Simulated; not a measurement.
# Run report: Cu, geometry relaxation

- system: Cu (1 atom in the cell)
- method: DFT PBEsol, scalar-relativistic, plane waves, PAW, no spin polarisation

The structure derives from an entry of the Crystallography Open Database. Figures and captions count atoms from 1; the log counts them from 0 in places.

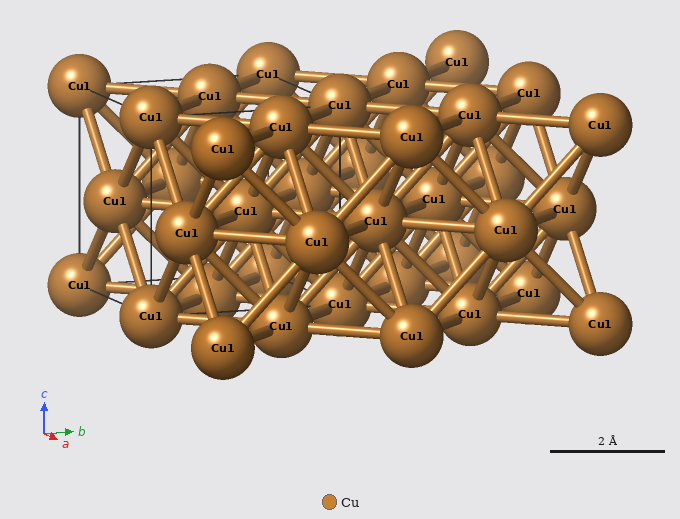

Fig. 1: The input geometry (ball-and-stick view of the cell 4 times as large as that of the calculation, set on its symmetry axes, repeated 2 × 2 × 1, seen slightly off an axis; atoms are numbered from 1 in the order of the input). Near neighbours in the crystal (not all of them lie inside the picture): Cu has 12 Cu at 2.52 Å.

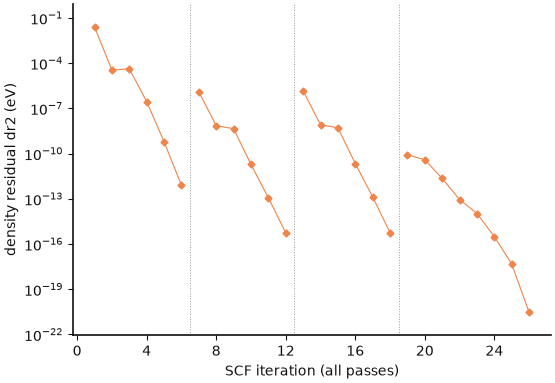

Fig. 2: Convergence of the self-consistent field: density residual dr2 against the SCF iteration. The dotted lines part the SCF passes of the relaxation: geometry steps, rejected trials and re-solves on a re-selected basis. The passes take 6, 6, 6 and 8 iterations.

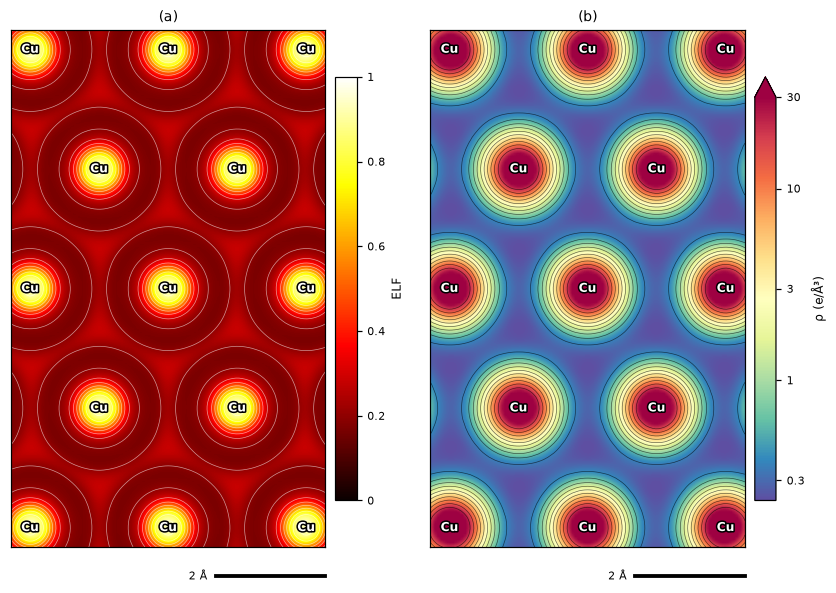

Fig. 3: (a) electron localisation function; (b) valence electron density on the (111) plane of the conventional cell. The plane passes through Cu nuclei. Cu–Cu (2.52 Å): the density is about 0.29 e/Å³ at the midpoint; the ELF is about 0.20 at the midpoint (no shared electron pair). Away from the nuclei the density in this plane falls to 0.24 e/Å³ at its lowest. The strong features right at Cu lie inside the PAW spheres (semicore, d or f shells) and say nothing about bonding. The plotted fields are those of the smooth pseudo-waves, so they aren't physical inside the PAW spheres.

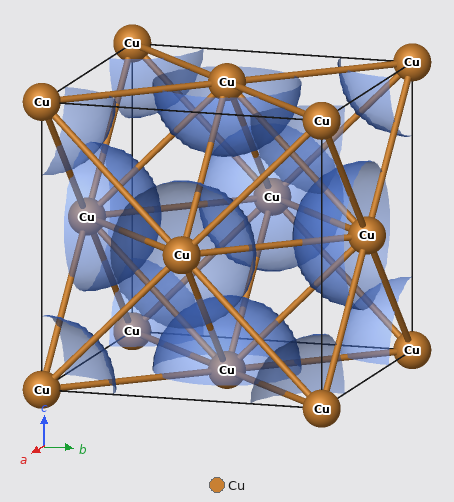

Fig. 4: Isosurface of the valence pseudo-density at 0.6 e/Å³ (blue), seen slightly off an axis. Sticks mark near contacts. The outline is the cell set on symmetry axes. At this value the density breaks into separate islands; it holds about 85 % of the electrons treated as valence (semicore included). It is pinched off along the Cu–Cu (2.52 Å) contacts. On the grid the lowest density along these lines, outside the cores, is 0.29 e/Å³ (Cu–Cu, 2.52 Å).

The input that produced these results follows, with the program's output.

## Input
```yaml
crystal:
  lattice:
    - [0.0, 1.7816860418, 1.7816860418]
    - [1.7816860418, 0.0, 1.7816860418]
    - [1.7816860418, 1.7816860418, 0.0]
  atoms:
    - { symbol: Cu, position: [0.0, 0.0, 0.0] }
basis:
  ecutwfc: 420
kpoints:
  mp_grid: { grid: [20, 20, 20] }
hamiltonian:
  xc: pbesol
scf:
  occupations: { method: fermi_dirac, width: 0.15 }
output:
  forces: true
  stress: true
  eigenvalues: true
  write_density: true
  write_potential: true
  elf: true
  volumetric_format: npy
relax:
  adjacent_minimum: "off"
  f_tol: 0.001
  max_steps: 60
  cell: { stress_tol: 0.01 }
```

Run as:
```bash
dft run input.yaml --threads 1 --pin off --max-ram 2560MiB --backend cpu --events-out ev --progress --plain --runs-dir out
```

## What the program printed
```
Engine: dft, aarch64-unknown-linux-gnu
Pseudopotentials: kind: paw
Pseudopotential: Cu, paw, valence charge 19, recommended cutoff 420 eV (normal), Cu.paw
Functional definition: PBEsol
  exchange = pbesol_x
  correlation = pbesol_c
Crystal: 1 atoms, lattice volume = 11.312 Å³
Basis set: ecut = 420 eV, 229 PW (Γ), exchange–correlation on 36×36×36 points (8 copies of the dense FFT grid, shifted against one another)
Bands: 14, of which v1, the nominal top of the filled ones, is band 10 counted from 1 (9 counted from 0)
Symmetry: 48 space group operations
Space group: Fm-3m (ITA 225), of the structure as read, at distance tolerance 2.2e-5 Å
k-points: 256 of 8000
Non-local potential: Cu, projectors of the file, l = 0: 3, l = 1: 2, l = 2: 3, l = 3: 1
PAW form: soft (Blöchl's): semilocal exchange-correlation on the pseudo side does not see the compensation charge
PAW frozen core: Cu, regenerated for the run's functional, and the local potential with it (the file was generated under x = pbe(κ = 0.804, μ = 0.2195149727645171), c = pbe(β = 0.06672455060314922))
PAW one-centre angular grid: Cu, 590 points (default); XC on 64 Gauss nodes
Initial density: superposition of atomic densities (neutral atoms: chi_scale 0, normalization atom), corrected by the library's trained network
Initial wavefunctions: pseudopotential atomic-orbital guess
Functional: x = pbesol(κ = 0.804, μ = 0.12345679012345678), c = pbesol(β = 0.046)
SCF iter   1: F=—  HF=-6588.790488 eV  |F-HF|=—  |Δ(HF+E_count)|=         —  Δρ=2.11e-2  dr2=2.59e-2  ethr=1.77e-3  ⟨swp⟩=5.0  Hψ=17706  notcnv=0
preconditioner: auto → none  [metal: Δε(μ)=0.065 eV  Ē_g=17.459 eV  σ=0.150 eV  W_gap=0.11  n_scr=0 (ndim 8)  ℏωp=36.6 eV  f_vac=0.000  D(μ)=0.30/eV (n_scr^D=0)]
SCF iter   2: F=—  HF=-6588.784382 eV  |F-HF|=—  |Δ(HF+E_count)|=   6.11e-3  Δρ=8.96e-4  dr2=3.45e-5  ethr=1.36e-4  ⟨swp⟩=2.8  Hψ=7331  notcnv=0  defer=3
SCF iter   3: F=—  HF=-6588.784370 eV  |F-HF|=—  |Δ(HF+E_count)|=   1.24e-5  Δρ=9.75e-4  dr2=4.30e-5  ethr=1.82e-7  ⟨swp⟩=2.0  Hψ=6057  notcnv=0  defer=3
SCF iter   4: F=—  HF=-6588.784394 eV  |F-HF|=—  |Δ(HF+E_count)|=   2.44e-5  Δρ=8.07e-5  dr2=2.81e-7  ethr=1.82e-7  ⟨swp⟩=1.0  Hψ=3574  notcnv=0  defer=3
iter 5 did not close the SCF: its close was put off for the readings that it lacked (scf_convergence_deferred on its scf_iter line)
SCF iter   5: F=-6588.784394 eV  HF=-6588.784394 eV  |F-HF|=2.62e-10  |Δ(HF+E_count)|=   2.90e-7  Δρ=3.53e-6  dr2=6.15e-10  ethr=1.48e-9  ⟨swp⟩=2.1  Hψ=4984  notcnv=0  defer=3
SCF iter   6: F=-6588.784394 eV  HF=-6588.784394 eV  |F-HF|=9.09e-13  |Δ(HF+E_count)|=  4.44e-10  Δρ=1.53e-7  dr2=7.89e-13  ethr=3.24e-12  ⟨swp⟩=4.2  Hψ=17075  notcnv=0
SCF 1 converged in 6 iterations: F = -6588.784394 eV  dr2 = 7.89e-13
  greatest PAW one-centre occupation: 1.000 electrons in one spin orbital (limit 2), on the Cu atom at site 0 (counted from 0), in its partial waves of l = 0
relax step   1: F+E_penalty+E_count = -6588.78439358 eV  Δ(F+E_penalty+E_count) = +0.000e0 eV  max|allowed force component| = 0.000e0 eV/Å  Δτ_max = 0.0000 Å  P = +0.116 GPa  Ω = 11.312 Å³  (6 SCF iters, dr2 threshold 1.00e-7 eV, accepted)
Crystal: 1 atoms, lattice volume = 11.315 Å³
Initial density: handed on by an earlier stage of this run
Initial wavefunctions: those handed on with the density
iter 1 solved again at ethr=6.97e-9 eV; its pass at ethr=3.10e-3 eV (dr2=1.32e-6 eV) is discarded
SCF iter   1: F=—  HF=-6588.784394 eV  |F-HF|=—  |Δ(HF+E_count)|=         —  Δρ=1.33e-4  dr2=1.27e-6  ethr=6.97e-9  ⟨swp⟩=1.4  Hψ=20074  notcnv=0
preconditioner: auto → none  [metal: Δε(μ)=0.041 eV  Ē_g=17.555 eV  σ=0.150 eV  W_gap=0.07  n_scr=0 (ndim 8)  ℏωp=36.6 eV  f_vac=0.000  D(μ)=0.29/eV (n_scr^D=0)]
iter 2 did not close the SCF: its close was put off for the readings that it lacked (scf_convergence_deferred on its scf_iter line)
SCF iter   2: F=-6588.784393 eV  HF=-6588.784393 eV  |F-HF|=1.81e-8  |Δ(HF+E_count)|=   7.75e-7  Δρ=1.03e-5  dr2=7.14e-9  ethr=6.70e-9  ⟨swp⟩=2.1  Hψ=4903  notcnv=0
iter 3 did not close the SCF: its close was put off for the readings that it lacked (scf_convergence_deferred on its scf_iter line)
SCF iter   3: F=-6588.784393 eV  HF=-6588.784393 eV  |F-HF|=3.01e-9  |Δ(HF+E_count)|=   1.08e-8  Δρ=6.92e-6  dr2=4.47e-9  ethr=3.76e-11  ⟨swp⟩=2.0  Hψ=5848  notcnv=0
iter 4 did not close the SCF: its close was put off for the readings that it lacked (scf_convergence_deferred on its scf_iter line)
SCF iter   4: F=-6588.784393 eV  HF=-6588.784393 eV  |F-HF|=5.82e-11  |Δ(HF+E_count)|=   1.18e-9  Δρ=8.92e-7  dr2=1.90e-11  ethr=2.35e-11  ⟨swp⟩=2.5  Hψ=4985  notcnv=0
iter 5 did not close the SCF: its close was put off for the readings that it lacked (scf_convergence_deferred on its scf_iter line)
SCF iter   5: F=-6588.784393 eV  HF=-6588.784393 eV  |F-HF|=0.00e0  |Δ(HF+E_count)|=  8.09e-11  Δρ=3.84e-8  dr2=1.16e-13  ethr=1.00e-12  ⟨swp⟩=2.1  Hψ=5187  notcnv=0
SCF iter   6: F=-6588.784393 eV  HF=-6588.784393 eV  |F-HF|=9.09e-13  |Δ(HF+E_count)|=  1.82e-12  Δρ=3.86e-9  dr2=5.49e-16  ethr=1.00e-12  ⟨swp⟩=3.0  Hψ=12466  notcnv=0
SCF 2 converged in 6 iterations: F = -6588.784393 eV  dr2 = 5.49e-16
relax step   2: F+E_penalty+E_count = -6588.78439279 eV  Δ(F+E_penalty+E_count) = +7.960e-7 eV  max|allowed force component| = 0.000e0 eV/Å  Δτ_max = 0.0000 Å  P = +0.060 GPa  Ω = 11.315 Å³  energy of the carried Pulay correction = -2.867e-6 eV  (6 SCF iters, accepted)
Crystal: 1 atoms, lattice volume = 11.319 Å³
iter 1 solved again at ethr=8.03e-9 eV; its pass at ethr=3.10e-3 eV (dr2=1.53e-6 eV) is discarded
SCF iter   1: F=—  HF=-6588.784391 eV  |F-HF|=—  |Δ(HF+E_count)|=         —  Δρ=1.43e-4  dr2=1.47e-6  ethr=8.03e-9  ⟨swp⟩=1.4  Hψ=20082  notcnv=0
preconditioner: auto → none  [metal: Δε(μ)=0.040 eV  Ē_g=17.550 eV  σ=0.150 eV  W_gap=0.07  n_scr=0 (ndim 8)  ℏωp=36.6 eV  f_vac=0.000  D(μ)=0.29/eV (n_scr^D=0)]
SCF iter   2: F=—  HF=-6588.784390 eV  |F-HF|=—  |Δ(HF+E_count)|=   8.16e-7  Δρ=1.11e-5  dr2=8.19e-9  ethr=7.72e-9  ⟨swp⟩=2.1  Hψ=4898  notcnv=0
iter 3 did not close the SCF: its close was put off for the readings that it lacked (scf_convergence_deferred on its scf_iter line)
SCF iter   3: F=-6588.784390 eV  HF=-6588.784390 eV  |F-HF|=3.46e-9  |Δ(HF+E_count)|=   1.24e-8  Δρ=7.43e-6  dr2=5.14e-9  ethr=4.31e-11  ⟨swp⟩=2.0  Hψ=5850  notcnv=0
iter 4 did not close the SCF: its close was put off for the readings that it lacked (scf_convergence_deferred on its scf_iter line)
SCF iter   4: F=-6588.784390 eV  HF=-6588.784390 eV  |F-HF|=6.37e-11  |Δ(HF+E_count)|=   1.37e-9  Δρ=9.52e-7  dr2=2.15e-11  ethr=2.71e-11  ⟨swp⟩=2.5  Hψ=4984  notcnv=0
iter 5 did not close the SCF: its close was put off for the readings that it lacked (scf_convergence_deferred on its scf_iter line)
SCF iter   5: F=-6588.784390 eV  HF=-6588.784390 eV  |F-HF|=1.82e-12  |Δ(HF+E_count)|=  9.28e-11  Δρ=4.14e-8  dr2=1.34e-13  ethr=1.00e-12  ⟨swp⟩=2.1  Hψ=5425  notcnv=0
SCF iter   6: F=-6588.784390 eV  HF=-6588.784390 eV  |F-HF|=9.09e-13  |Δ(HF+E_count)|=    0.00e0  Δρ=3.63e-9  dr2=5.67e-16  ethr=1.00e-12  ⟨swp⟩=3.0  Hψ=12535  notcnv=0
SCF 3 converged in 6 iterations: F = -6588.784390 eV  dr2 = 5.67e-16
relax step   3: F+E_penalty+E_count = -6588.78439047 eV  Δ(F+E_penalty+E_count) = +2.316e-6 eV  max|allowed force component| = 0.000e0 eV/Å  Δτ_max = 0.0000 Å  P = +0.000 GPa  Ω = 11.319 Å³  energy of the carried Pulay correction = -5.942e-6 eV  (6 SCF iters, accepted)
Initial wavefunctions: pseudopotential atomic-orbital guess (no wavefunctions were taken with the density)
iter 1 solved again at ethr=5.66e-11 eV; its pass at ethr=3.10e-3 eV (dr2=1.08e-8 eV) is discarded
SCF iter   1: F=—  HF=-6588.784399 eV  |F-HF|=—  |Δ(HF+E_count)|=         —  Δρ=2.45e-6  dr2=8.29e-11  ethr=5.66e-11  ⟨swp⟩=4.3  Hψ=31228  notcnv=0
preconditioner: auto → none  [metal: Δε(μ)=0.041 eV  Ē_g=17.550 eV  σ=0.150 eV  W_gap=0.07  n_scr=0 (ndim 8)  ℏωp=36.6 eV  f_vac=0.000  D(μ)=0.29/eV (n_scr^D=0)]
SCF iter   2: F=—  HF=-6588.784398 eV  |F-HF|=—  |Δ(HF+E_count)|=   5.08e-7  Δρ=1.21e-6  dr2=3.87e-11  ethr=4.37e-13 (applied; sched 1.00e-12)  ⟨swp⟩=2.1  Hψ=5828  notcnv=0
SCF iter   3: F=—  HF=-6588.784398 eV  |F-HF|=—  |Δ(HF+E_count)|=  1.18e-11  Δρ=3.02e-7  dr2=2.23e-12  ethr=2.04e-13 (applied; sched 1.00e-12)  ⟨swp⟩=1.3  Hψ=3671  notcnv=0
iter 4 did not close the SCF: its close was put off for the readings that it lacked (scf_convergence_deferred on its scf_iter line)
SCF iter   4: F=-6588.784398 eV  HF=-6588.784398 eV  |F-HF|=0.00e0  |Δ(HF+E_count)|=  1.82e-12  Δρ=5.37e-8  dr2=8.95e-14  ethr=1.17e-14 (applied; sched 1.00e-12)  ⟨swp⟩=2.6  Hψ=5660  notcnv=0
iter 5 did not close the SCF: its close was put off for the readings that it lacked (scf_convergence_deferred on its scf_iter line)
SCF iter   5: F=-6588.784398 eV  HF=-6588.784398 eV  |F-HF|=9.09e-13  |Δ(HF+E_count)|=  1.82e-12  Δρ=1.21e-8  dr2=1.05e-14  ethr=2.11e-15 (applied; sched 1.00e-12)  ⟨swp⟩=1.0  Hψ=3584  notcnv=0
iter 6 did not close the SCF: its close was put off for the readings that it lacked (scf_convergence_deferred on its scf_iter line)
SCF iter   6: F=-6588.784398 eV  HF=-6588.784398 eV  |F-HF|=2.73e-12  |Δ(HF+E_count)|=  1.82e-12  Δρ=2.06e-9  dr2=3.10e-16  ethr=2.11e-15 (applied; sched 1.00e-12)  ⟨swp⟩=1.0  Hψ=3584  notcnv=0
iter 7 did not close the SCF: its close was put off for the readings that it lacked (scf_convergence_deferred on its scf_iter line)
SCF iter   7: F=-6588.784398 eV  HF=-6588.784398 eV  |F-HF|=1.82e-12  |Δ(HF+E_count)|=    0.00e0  Δρ=2.48e-10  dr2=4.65e-18  ethr=2.11e-15 (applied; sched 1.00e-12)  ⟨swp⟩=1.0  Hψ=3584  notcnv=0
SCF iter   8: F=-6588.784398 eV  HF=-6588.784398 eV  |F-HF|=0.00e0  |Δ(HF+E_count)|=  1.82e-12  Δρ=5.80e-12  dr2=2.86e-21  ethr=1.00e-12  ⟨swp⟩=1.0  Hψ=8205  notcnv=0
SCF 4 converged in 8 iterations: F = -6588.784398 eV  dr2 = 2.86e-21
relax step   4: F+E_penalty+E_count = -6588.78439802 eV  Δ(F+E_penalty+E_count) = -7.552e-6 eV  max|allowed force component| = 0.000e0 eV/Å  Δτ_max = 0.0000 Å  P = -0.001 GPa  Ω = 11.319 Å³  stress off target by 1.09e-3 GPa  SCF on the basis re-selected at this cell (its energy is not comparable with the rows above)  (8 SCF iters)
basis re-selected at this cell: Δ(F+E_penalty+E_count) = -7.552e-6 eV, ΔP = -0.001 GPa vs the last step (what re-selecting the basis moved, of the pressure what is left beyond the Pulay correction that the steps carried, after the strain that the cell walked since its last selection, with what the two solves' SCF thresholds leave and, on support functions, any second-order correction that the steps lacked; it is no measure of the basis error at this ecutwfc). This SCF's stress stands 1.09e-3 GPa from its target on what of the cell is left free (relax.cell.stress_tol is 1.00e-2 GPa) and its largest allowed force component is 0.00e0 eV/Å (relax.f_tol is 1.00e-3 eV/Å): within both
SCF converged after 8 iterations
Free energy (F): -6588.784398 eV
Harris-Foulkes:  -6588.784398 eV  (|F-HF|=0.00e0)
Internal energy: -6588.762667 eV  (E = F + TS)
E sigma→0 (E₀):  -6588.773532 eV
Entropy (-TS):   -0.021731 eV (-21.731 meV/atom)
Fermi energy:    17.529772 eV
--- Per-component energies (eV) ---
  E_band       = -345.802048
  E_kinetic    = 300.627419
  E_local      = -3970.800271  (includes V_loc(G=0)·N_el)
  E_nonlocal   = 391.001503
  E_hartree    = 1748.791204
  E_xc         = -89.404377
  E_vxc        = -115.893330  (∫ρ·V_xc dr)
  E_paw        = -1625.741365  (= ΣΔE_a)
  E_vpaw       = -448.319995  (= ΣTr[D̂ρ^β])
  E_aug_tail   = 0.000219  (compensation charges beyond the density's cutoff)
  E_ewald      = -3343.443200
  E_core_change = 0.206202  (= ΣΔE_core)
  E_smearing   = -0.021731  (= −TS)
  E_closure    = -0.000000  (closes the sum)
  Σ components = -6588.784398   (vs F -6588.784398, Δ=0.00e0)
--- Forces (eV/Å), atoms counted from 1 ---
  atom   1  Cu    -0.00000000     0.00000000     0.00000000
  max |Σ_I F_I| component: 5.75e-32 eV/Å
--- Stress (GPa, compression-positive) ---
       -0.001086       0.000000       0.000000
        0.000000      -0.001086       0.000000
        0.000000       0.000000      -0.001086
  P = ⅓ Tr σ = -0.0011 GPa (-0.011 kbar)
--- Band table (eV; the first three rows and the last of 256) ---
  k-point 0: bands = ["-94.8474", "-52.2987", "-52.2987", "-52.2987", "7.7383", "14.3752", "14.3752", "14.3752", "15.2761", "15.2761", "40.4447", "43.2591", "43.2591", "43.2591"]
  k-point 1: bands = ["-94.8470", "-52.3018", "-52.2991", "-52.2991", "7.8325", "14.3538", "14.3941", "14.3941", "15.2684", "15.2684", "39.9721", "41.9872", "42.9485", "42.9485"]
  k-point 2: bands = ["-94.8458", "-52.3110", "-52.3005", "-52.3005", "8.1124", "14.2944", "14.4448", "14.4448", "15.2510", "15.2510", "37.9858", "41.2641", "42.3497", "42.3497"]
  k-point 255: bands = ["-94.8248", "-52.3843", "-52.3843", "-52.3484", "13.1571", "13.8117", "13.8117", "15.2259", "16.0435", "23.8290", "23.8290", "26.0127", "26.6220", "46.2724"]
--- Relaxed structure (3 steps of the walk, 3 accepted, 1 SCFs on fresh bases) ---
  F+E_penalty+E_count = -6588.78439802 eV   max|allowed force component| = 0.000e0 eV/Å   (the final SCF, on the basis selected at the relaxed cell)
  cell:  # Å, volume = 11.3194 Å³
    - [-3.980759400699682e-37, 1.7820969879041233, 1.7820969879041233]
    - [1.7820969879041233, -1.0986895945931113e-34, 1.7820969879041233]
    - [1.7820969879041233, 1.7820969879041233, -2.085917925966632e-34]
  atoms:
    - { symbol: Cu, position: [0.0, 0.0, 0.0] }
```

## Trajectory as extended XYZ (Å, eV, eV/Å), 4 frames, from step=1 to step=4
```
1
Lattice="0.0000 1.7817 1.7817 1.7817 0.0000 1.7817 1.7817 1.7817 0.0000" Properties=species:S:1:pos:R:3:forces:R:3 step=1 energy=-6588.78439 pressure_GPa=0.12
Cu    0.0000    0.0000    0.0000    0.0000   0.0000   0.0000
1
Lattice="0.0000 1.7819 1.7819 1.7819 0.0000 1.7819 1.7819 1.7819 0.0000" Properties=species:S:1:pos:R:3:forces:R:3 step=2 energy=-6588.78439 pressure_GPa=0.06
Cu    0.0000    0.0000    0.0000    0.0000   0.0000   0.0000
1
Lattice="0.0000 1.7821 1.7821 1.7821 0.0000 1.7821 1.7821 1.7821 0.0000" Properties=species:S:1:pos:R:3:forces:R:3 step=3 energy=-6588.78439 pressure_GPa=0.00
Cu    0.0000    0.0000    0.0000    0.0000   0.0000   0.0000
1
Lattice="0.0000 1.7821 1.7821 1.7821 0.0000 1.7821 1.7821 1.7821 0.0000" Properties=species:S:1:pos:R:3:forces:R:3 step=4 energy=-6588.78440 pressure_GPa=-0.00
Cu    0.0000    0.0000    0.0000    0.0000   0.0000   0.0000
```

## Summary

```csv
quantity,value
outcome,converged
space group (tolerance 0.01 Å),Fm-3m (225)
electrons treated,19
free energy,−6588.7844 eV
Fermi energy,17.530 eV
gap on the k-point mesh,none (metallic)
pressure,0.00 GPa
final volume,11.32 Å³
largest force (length of the vector) at the end,under 0.001 eV/Å
final cell,"a = 2.520 Å, b = 2.520 Å, c = 2.520 Å, α = 60.00°, β = 60.00°, γ = 60.00°"
hardware,"1 thread of Arm Neoverse V2, 24 GiB of memory available, shared host"
wall time,9.7 s
peak memory,0.32 GiB
```

Results are sensitive to the k-point mesh.
